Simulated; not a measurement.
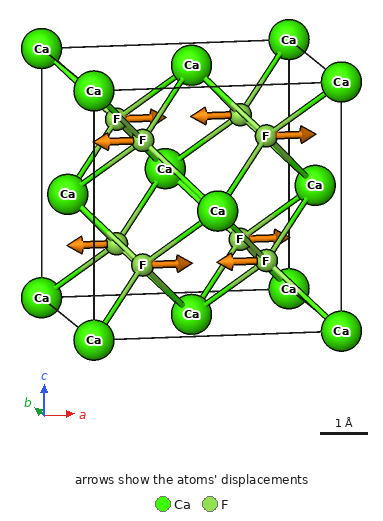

One vibrational mode of a crystal of CaF2 relaxed at 6 GPa at the zone centre. The orange arrows give the relative displacements of the atoms. A ball-and-stick model of the conventional cell (4 times the calculation's cell), seen slightly off an axis. Lengths and directions refer to the drawn axes.

Method: DFT PBE, scalar-relativistic, plane waves, PAW.

Input
```yaml
crystal:
  lattice:
    - [0.0, 2.6949784458, 2.6949784458]
    - [2.6949784458, 0.0, 2.6949784458]
    - [2.6949784458, 2.6949784458, 0.0]
  atoms:
    - { symbol: Ca, position: [0.0, 0.0, 0.0] }
    - { symbol: F, position: [0.25, 0.25, 0.25] }
    - { symbol: F, position: [0.75, 0.75, 0.75] }
basis:
  ecutwfc: 420
kpoints:
  mp_grid: { grid: [8, 8, 8] }
hamiltonian:
  xc: pbe
scf:
  occupations: { method: fixed }
output:
  eigenvalues: true
phonons:
  method: dfpt
  dielectric: true
  rigid_motions: translations
  eigenvectors: true
```

Run as
```bash
dft run input.yaml --threads 1 --pin off --max-ram 1228MiB --backend cpu --events-out ev --progress --plain --runs-dir out
```

Frequencies are those without the non-analytic (LO–TO) term.

**Give the symmetry, activity and frequency of this mode.**

This is the T₂g mode (triply degenerate; one member of the set is drawn) at 339 cm⁻¹, the highest optical level, Raman-active by symmetry. The Ca atoms stay at rest; atoms of one kind move against one another, with no net shift of their sublattice.

Time and hardware: the PBE phonon run behind this took 37 s of wall time on one thread of Intel Xeon Platinum 8259CL (Skylake/Cascade Lake), with a peak memory of 0.58 GiB. The host was shared, so the time is rough. The program was a development build.
